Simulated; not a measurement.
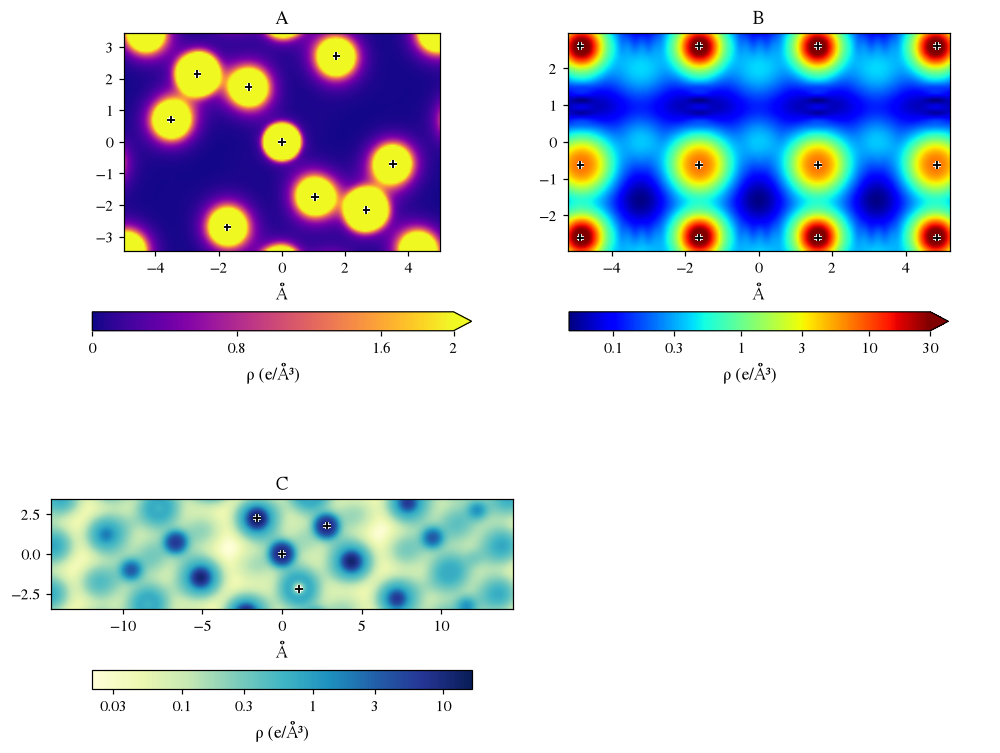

The valence charge density (pseudo) of 3 systems, each on a plane through atoms (crosses mark nuclei in the plane).

These are results of DFT PBEsol, scalar-relativistic, plane waves, PAW, not measurements.

System 1: MgV₂O₆, the (010) plane of the conventional cell. Space group C2/m; computed without spin polarisation.

```
Mg V O
1.0
     9.27621    0.00000   -0.08664
     0.00000    3.46054    0.00000
    -2.55405    0.00000    6.20020
Mg V O
2 4 12
Cartesian
  0.0000 0.0000 0.0000
  4.6381 1.7303 -0.0433
  1.9874 1.7303 2.1303
  6.6255 0.0000 2.0870
  0.0967 0.0000 4.0266
  4.7348 1.7303 3.9832
  3.6000 1.7303 1.7079
  8.2381 0.0000 1.6646
  -1.5160 0.0000 4.4490
  3.1221 1.7303 4.4056
  0.3357 1.7303 3.4683
  4.9738 0.0000 3.4250
  1.7484 0.0000 2.6886
  6.3865 1.7303 2.6453
  1.1326 1.7303 0.6940
  5.7707 0.0000 0.6506
  0.9515 0.0000 5.4629
  5.5896 1.7303 5.4196
```

System 2: Ti₂Te₂P, the (111) plane of the conventional cell. Space group R-3m; a cell that goes back to a database of computed crystals (as listed there, or changed since), not necessarily the ambient phase; computed without spin polarisation.

System 3: ZnO, the (100) plane of the conventional cell. Space group P6₃mc.

Which map belongs to which system?

Panel A is system 1, MgV₂O₆: the plane holds Mg, V and O. V–O (1.67 Å): the density is about 1.6 e/Å³ at the midpoint. Panel B is system 3, ZnO: the plane holds Zn and O. Zn–O (1.98 Å): ρ is about 0.6 e/Å³ halfway. Panel C is system 2, Ti₂Te₂P: the plane holds Ti, Te and P. Ti–P (2.45 Å): ρ is about 0.41 e/Å³ halfway.

Cost: 3 timed runs behind this (PBEsol cell relaxation; inputs of 4 to 9 atoms) took 14 s to 2.6 min of wall time each, on 2 to 4 threads of Arm Neoverse V1 or Intel Xeon 6975P-C (Granite Rapids). Launch command of the longest: `dft run input.yaml --threads 2 --pin off --max-ram 5120MiB --backend cpu --events-out ev --progress --plain --runs-dir out`. The hosts were shared with other jobs. The program was a development build.
